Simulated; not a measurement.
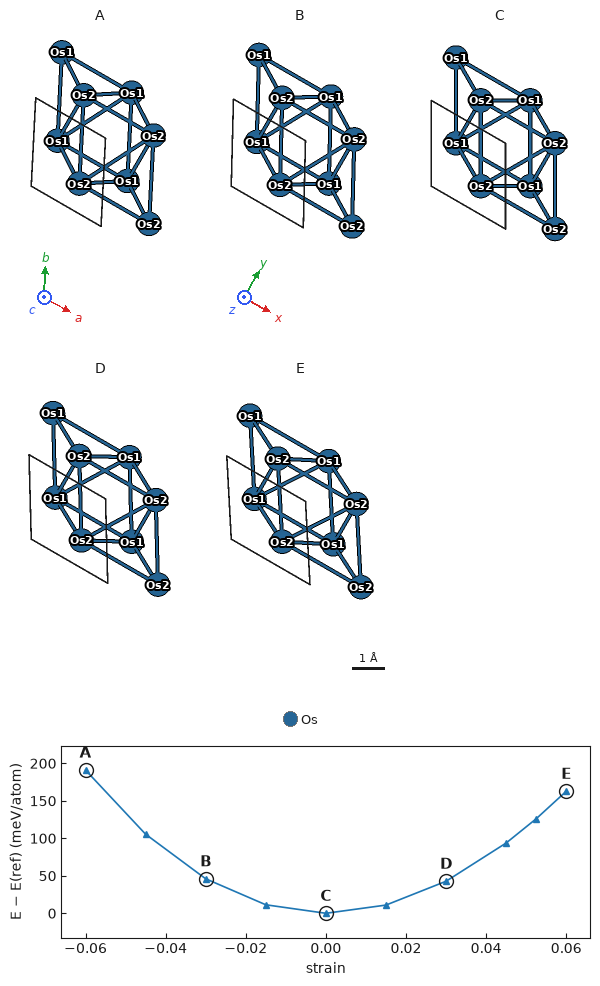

Energy scan for crystalline Os (P6_3/mmc), in which the cell is strained along x and oppositely along y, with the atoms kept at their fractional coordinates. x, y and z are the Cartesian axes of the input. The lettered frames are marked on the plot. The picture is a ball-and-stick view of the cell of the calculation, repeated 2 × 2 × 1 with one cell outlined, seen along the c axis.

Level of theory: DFT PBE, scalar-relativistic, plane waves, PAW. Set-up: plane-wave cutoff 420 eV; k-point mesh 18 × 18 × 12; occupations gaussian; smearing width 0.15 eV; no spin polarisation. Energies (free energies at the smearing named) are counted from the cell as listed in its source, which wasn't relaxed.

> What does the scan show?

The lowest computed point lies at the strain 0.00 (0.0 meV/atom). The unrelaxed reference is under a pressure of 8.7 GPa. The distortion takes the space group from P6_3/mmc to Cmcm. At the strain −0.06 the cell of the drawing goes a 2.734 → 2.570 Å, b 2.734 → 2.820 Å, γ 120.0° → 117.1°.

Time and hardware: 10 of the runs behind this (PBE single point; inputs of 2 atoms) took 9.3 to 24 s of wall time each (median 16 s), on one thread of Arm Neoverse V1. The hosts were shared, and the program was a development build.
